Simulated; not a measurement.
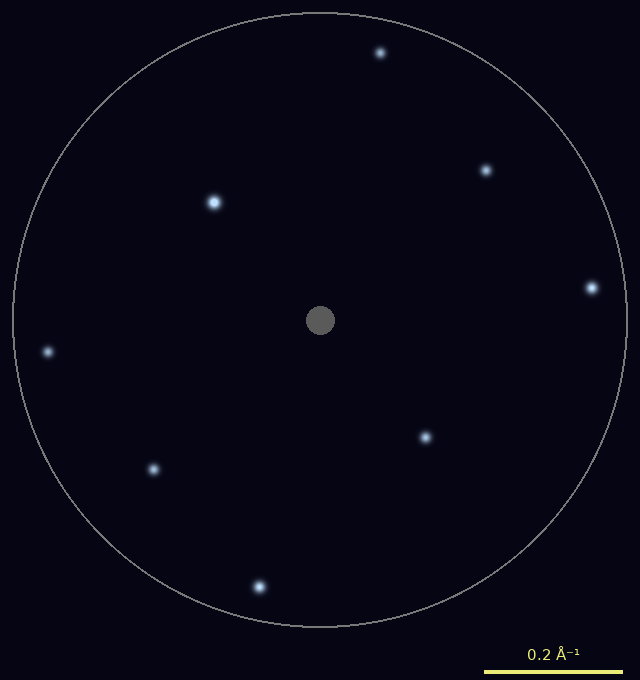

Simulated LEED pattern at 45 eV and normal incidence, from the upper face of a slab model. Spot positions follow from the surface net; brightness is a rough single-scattering estimate from the outer layers, good only for telling present from absent.

Find the real-space surface cell from the pattern.

Answer. The spots form a rectangular reciprocal net with shortest vectors 0.230 and 0.325 Å⁻¹ at 90.0°. The primitive real-space mesh has edges 3.07 and 4.35 Å at 90.0° (or its supplement) and area 13.4 Å².

The slab has composition SiC (40 atoms a cell, 6.2 Å thick). Structure: the end point of a relaxation in a fixed cell under constraints with DFT PBE+D3(BJ), scalar-relativistic, plane waves, PAW.

Run time: a run of the PBE+D3(BJ) relaxation behind this (40 atoms in its input) took 4.3 min of wall time on 4 threads of Arm Neoverse V2, with a peak memory of 3.1 GiB. The host was shared with other jobs. The program was a development build.
